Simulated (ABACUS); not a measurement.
# Single-point calculation at one volume of an equation of state, with input and output: WO₃ (part 1 of 2)

WO₃ (4 atoms in the cell), computed with Kohn-Sham DFT of a periodic cell, PBEsol, PseudoDojo NC SR 0.4.1 PBEsol standard, no spin polarisation (ABACUS 3.10.1).

The structure derives from a Materials Project entry. It belongs to a series of runs on one base structure; here: volume scaled by 1.0.

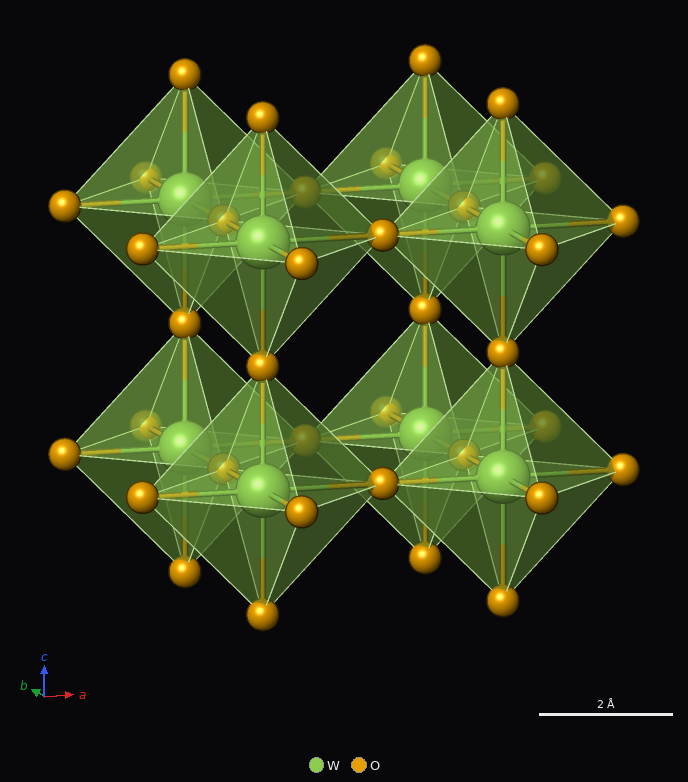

The structure (polyhedral view of the cell of the calculation, seen slightly off an axis; polyhedra are completed across the faces of the cell). An atom can appear more than once, as a periodic image.

## Results in brief

```csv
quantity,value
outcome,converged
space group (tolerance 0.01 Å),Pm-3m (221)
electrons treated,32
free energy,−3411.2972 eV
Fermi energy,6.226 eV
gap on the k-point mesh,0.66 eV
pressure,−2.18 GPa
largest force (length of the vector),under 0.001 eV/Å
hardware,"4 threads of Intel Xeon (Sapphire Rapids), 32 GiB of memory available, shared host"
wall time,11 s (CPU time 42 s)
peak memory,0.44 GiB
```

Spin–orbit coupling is left out, which matters for W.

## Input
```
INPUT_PARAMETERS
suffix              WO3
calculation         scf
basis_type          pw
pseudo_dir          ./
symmetry            1
dft_functional      pbesol
ecutwfc             84
pseudo_rcut         7
nspin               1
nbands              20
ks_solver           dav
smearing_method     fd
smearing_sigma      0.00367493
scf_thr             1e-08
scf_nmax            100
mixing_type         broyden
mixing_beta         0.7
cal_force           1
cal_stress          1
kpar                4
```

## File STRU
```
ATOMIC_SPECIES
W 183.8400 W.upf
O 15.9990 O.upf

LATTICE_CONSTANT
1.8897261246

LATTICE_VECTORS
3.8062047500 0.0000000000 0.0000000000
0.0000000000 3.8062047500 0.0000000000
0.0000000000 0.0000000000 3.8062047500

ATOMIC_POSITIONS
Direct

W
0.0
1
0.0000000000 0.0000000000 0.0000000000 1 1 1

O
0.0
3
0.5000000000 0.0000000000 0.0000000000 1 1 1
0.0000000000 0.5000000000 0.0000000000 1 1 1
0.0000000000 0.0000000000 0.5000000000 1 1 1
```

## File KPT
```
K_POINTS
0
Gamma
7 7 7 0 0 0
```

Run as:
```bash
OMP_NUM_THREADS=1 mpirun -np 4 abacus > log
```

## Output
```
ABACUS v3.10.1

               Atomic-orbital Based Ab-initio Computation at UStc

 ------------------------------------------------------------------------------------

 READING GENERAL INFORMATION
                           global_out_dir = OUT.WO3/
                           global_in_card = INPUT
                               pseudo_dir = ./
                              orbital_dir =
                                    DSIZE = 4
                                    GSIZE = 1

 READING UNITCELL INFORMATION
                                    ntype = 2
                  lattice constant (Bohr) = 1.88973
              lattice constant (Angstrom) = 1

 READING ATOM TYPE 1
                               atom label = W
                      L=0, number of zeta = 1
                      L=1, number of zeta = 1
                      L=2, number of zeta = 1
             number of atom for this type = 1

 READING ATOM TYPE 2
                               atom label = O
                      L=0, number of zeta = 1
                      L=1, number of zeta = 1
                      L=2, number of zeta = 1
             number of atom for this type = 3

                        TOTAL ATOM NUMBER = 4
DIRECT COORDINATES
    atom                   x                   y                   z     mag                  vx                  vy                  vz
taud_W1            0.0000000000        0.0000000000        0.0000000000  0.0000        0.0000000000        0.0000000000        0.0000000000
taud_O1            0.5000000000        0.0000000000        0.0000000000  0.0000        0.0000000000        0.0000000000        0.0000000000
taud_O2            0.0000000000        0.5000000000        0.0000000000  0.0000        0.0000000000        0.0000000000        0.0000000000
taud_O3            0.0000000000        0.0000000000        0.5000000000  0.0000        0.0000000000        0.0000000000        0.0000000000

                          Volume (Bohr^3) = 372.111
                             Volume (A^3) = 55.1412

 Lattice vectors: (Cartesian coordinate: in unit of a_0)
              +3.8062                  +0                  +0
                   +0             +3.8062                  +0
                   +0                  +0             +3.8062
 Reciprocal vectors: (Cartesian coordinate: in unit of 2 pi/a_0)
            +0.262729                  -0                  +0
                   -0           +0.262729                  -0
                   +0                  -0           +0.262729
 The esolver type has been set to : ksdft_pw

                PAO radial cut off (Bohr) = 7

 Read in pseudopotential file is W.upf
                     pseudopotential type = NC
          exchange-correlation functional = PBESOL
                 nonlocal core correction = 1
                        valence electrons = 14
                                     lmax = 3
                           number of zeta = 4
                     number of projectors = 8
                           L of projector = 0
                           L of projector = 0
                           L of projector = 1
                           L of projector = 1
                           L of projector = 2
                           L of projector = 2
                           L of projector = 3
                           L of projector = 3
                PAO radial cut off (Bohr) = 7

 Read in pseudopotential file is O.upf
                     pseudopotential type = NC
          exchange-correlation functional = PBESOL
                 nonlocal core correction = 1
                        valence electrons = 6
                                     lmax = 2
                           number of zeta = 2
                     number of projectors = 5
                           L of projector = 0
                           L of projector = 0
                           L of projector = 1
                           L of projector = 1
                           L of projector = 2
     initial pseudo atomic orbital number = 22

 SETUP THE ELECTRONS NUMBER
             electron number of element W = 14
       total electron number of element W = 14
             electron number of element O = 6
       total electron number of element O = 18
            AUTOSET number of electrons:  = 32
                           occupied bands = 16
                                   NBANDS = 20
                                   NLOCAL = 36

%%%%%%%%%%%%%%%%%%%%%%%%%%%%%%%%%%%%%%%%%%%%%%%%%%%%%%%%%%%%%%%%%%%%%%%%%%%%%%%%%%%%%%%%%%%%%%%%%%%%%%%%%%
 Warning: the number of valence electrons in pseudopotential > 6 for W: [Xe] 4f14 5d4 6s2
 Pseudopotentials with additional electrons can yield (more) accurate outcomes, but may be less efficient.
 If you're confident that your chosen pseudopotential is appropriate, you can safely ignore this warning.
%%%%%%%%%%%%%%%%%%%%%%%%%%%%%%%%%%%%%%%%%%%%%%%%%%%%%%%%%%%%%%%%%%%%%%%%%%%%%%%%%%%%%%%%%%%%%%%%%%%%%%%%%%

 SETUP THE PLANE WAVE BASIS
 energy cutoff for charge/potential (unit:Ry) = 336
            fft grid for charge/potential = [ 45, 45, 45 ]
                        fft grid division = [ 1, 1, 1 ]
        big fft grid for charge/potential = [ 45, 45, 45 ]
                                     nbxx = 91125
                                     nrxx = 91125

 SETUP PLANE WAVES FOR CHARGE/POTENTIAL
                    number of plane waves = 38641
                         number of sticks = 1369

 PARALLEL PW FOR CHARGE/POTENTIAL
     PROC   COLUMNS(POT)             PW
        1           1369          38641
 --------------- sum -------------------
        1           1369          38641
                            number of |g| = 370
                                  max |g| = 30.3716
                                  min |g| = 0

----------- Double Check Mixing Parameters Begin ------------
mixing_type: broyden
mixing_beta: 0.7
mixing_gg0: 1
mixing_gg0_min: 0.1
mixing_ndim: 8
----------- Double Check Mixing Parameters End ------------

 LATTICE VECTORS: (CARTESIAN COORDINATE: IN UNIT OF A0)
              +3.8062                  +0                  +0
                   +0             +3.8062                  +0
                   +0                  +0             +3.8062
                       right hand lattice = 1
                                   NORM_A = 3.8062
                                   NORM_B = 3.8062
                                   NORM_C = 3.8062
                           ALPHA (DEGREE) = 90
                           BETA  (DEGREE) = 90
                           GAMMA (DEGREE) = 90

 The lattice vectors have been changed (STRU_SIMPLE.cif)

(for optimal symmetric configuration:)
                             BRAVAIS TYPE = 1
                     BRAVAIS LATTICE NAME = 01. Cubic P (simple)
                                    ibrav = 1
                                    IBRAV = 1
                                  BRAVAIS = SIMPLE CUBIC
                       LATTICE CONSTANT A = 3.8062
Original cell was already a primitive cell.
                        ROTATION MATRICES = 48
              PURE POINT GROUP OPERATIONS = 48
                   SPACE GROUP OPERATIONS = 48
                              POINT GROUP = O_h
               POINT GROUP IN SPACE GROUP = O_h

 SETUP K-POINTS
                                    nspin = 1
                   Input type of k points = Monkhorst-Pack(Gamma)
                                   nkstot = 343
                       right hand lattice = 1
(for reciprocal lattice: )
                             BRAVAIS TYPE = 1
                     BRAVAIS LATTICE NAME = 01. Cubic P (simple)
                                    ibrav = 1
                       right hand lattice = 1
(for k-lattice: )
                             BRAVAIS TYPE = 1
                     BRAVAIS LATTICE NAME = 01. Cubic P (simple)
                                    ibrav = 1
                       right hand lattice = 1
                        ROTATION MATRICES = 48
                               nkstot_ibz = 20
K-POINTS REDUCTION ACCORDING TO SYMMETRY
     IBZ    DIRECT_X    DIRECT_Y    DIRECT_Z  WEIGHT  ibz2bz
       1  0.00000000  0.00000000  0.00000000  0.0029       0
       2  0.14285714  0.00000000  0.00000000  0.0175       1
       3  0.28571429  0.00000000  0.00000000  0.0175       2
       4  0.42857143  0.00000000  0.00000000  0.0175       3
       5  0.14285714  0.14285714  0.00000000  0.0350       8
       6  0.28571429  0.14285714  0.00000000  0.0700       9
       7  0.42857143  0.14285714  0.00000000  0.0700      10
       8  0.28571429  0.28571429  0.00000000  0.0350      16
       9  0.42857143  0.28571429  0.00000000  0.0700      17
      10  0.42857143  0.42857143  0.00000000  0.0350      24
      11  0.14285714  0.14285714  0.14285714  0.0233      57
      12  0.28571429  0.14285714  0.14285714  0.0700      58
      13  0.14285714  0.14285714  0.42857143  0.0700      59
      14  0.28571429  0.14285714  0.28571429  0.0700      65
      15  0.42857143  0.28571429  0.14285714  0.1399      66
      16  0.42857143  0.42857143  0.14285714  0.0700      73
      17  0.28571429  0.28571429  0.28571429  0.0233     114
      18  0.42857143  0.28571429  0.28571429  0.0700     115
      19  0.42857143  0.28571429  0.42857143  0.0700     122
      20  0.42857143  0.42857143  0.42857143  0.0233     171

                               nkstot now = 20
[... K-POINTS DIRECT COORDINATES: 20 rows ...]

           k-point number in this process = 5
       minimum distributed K point number = 5
[... stars of the k points ...]

[... K-POINTS CARTESIAN COORDINATES: 5 rows ...]

[... K-POINTS DIRECT COORDINATES: 5 rows ...]

 SETUP PLANE WAVES FOR WAVE FUNCTIONS
     energy cutoff for wavefunc (unit:Ry) = 84
              fft grid for wave functions = [ 45, 45, 45 ]
                    number of plane waves = 5449
                         number of sticks = 373

 PARALLEL PW FOR WAVE FUNCTIONS
     PROC   COLUMNS(POT)             PW
        1            373           5449
 --------------- sum -------------------
        1            373           5449

 SETUP NONLOCAL PSEUDOPOTENTIALS IN PLANE WAVE BASIS
 W non-local projectors:
 projector 1 L=0
 projector 2 L=0
 projector 3 L=1
 projector 4 L=1
 projector 5 L=2
 projector 6 L=2
 projector 7 L=3
 projector 8 L=3
 O non-local projectors:
 projector 1 L=0
 projector 2 L=0
 projector 3 L=1
 projector 4 L=1
 projector 5 L=2
      TOTAL NUMBER OF NONLOCAL PROJECTORS = 71

 Init Non-Local PseudoPotential table :
 Init Non-Local-Pseudopotential done.

                                     npwx = 4945

 Make real space PAO into reciprocal space.
       max mesh points in Pseudopotential = 701
     dq(describe PAO in reciprocal space) = 0.01
                                    max q = 1104

 number of pseudo atomic orbitals for W is 4
WARNING: norm of atomic wavefunction # 3 of atomic type W is 0.999353, renormalized
WARNING: norm of atomic wavefunction # 4 of atomic type W is 0.996494, renormalized

 number of pseudo atomic orbitals for O is 2
WARNING: norm of atomic wavefunction # 2 of atomic type O is 0.999978, renormalized

 -------------------------------------------
 SELF-CONSISTENT
 -------------------------------------------
                                 init_chg = atomic

 PW ALGORITHM --------------- ION=   1  ELEC=   1--------------------------------

 Density error is 1.6148166598
                          Error Threshold = 0.01
----------------------------------------------------------
     Energy           Rydberg                 eV
----------------------------------------------------------
 E_KohnSham     -249.9455308834      -3400.6834096496
 E_Harris       -249.3930108166      -3393.1659884812
 E_Fermi        0.6071338490         8.2604797947
----------------------------------------------------------

 PW ALGORITHM --------------- ION=   1  ELEC=   2--------------------------------

 Density error is 4.03055424397
                          Error Threshold = 0.00504630206188
----------------------------------------------------------
     Energy           Rydberg                 eV
----------------------------------------------------------
 E_KohnSham     -249.9033577486      -3400.1096147129
 E_Harris       -248.6070826736      -3382.4728875185
 E_Fermi        0.5718681783         7.7806657301
----------------------------------------------------------

 PW ALGORITHM --------------- ION=   1  ELEC=   3--------------------------------

 Density error is 0.0923582387807
                          Error Threshold = 0.00504630206188
```
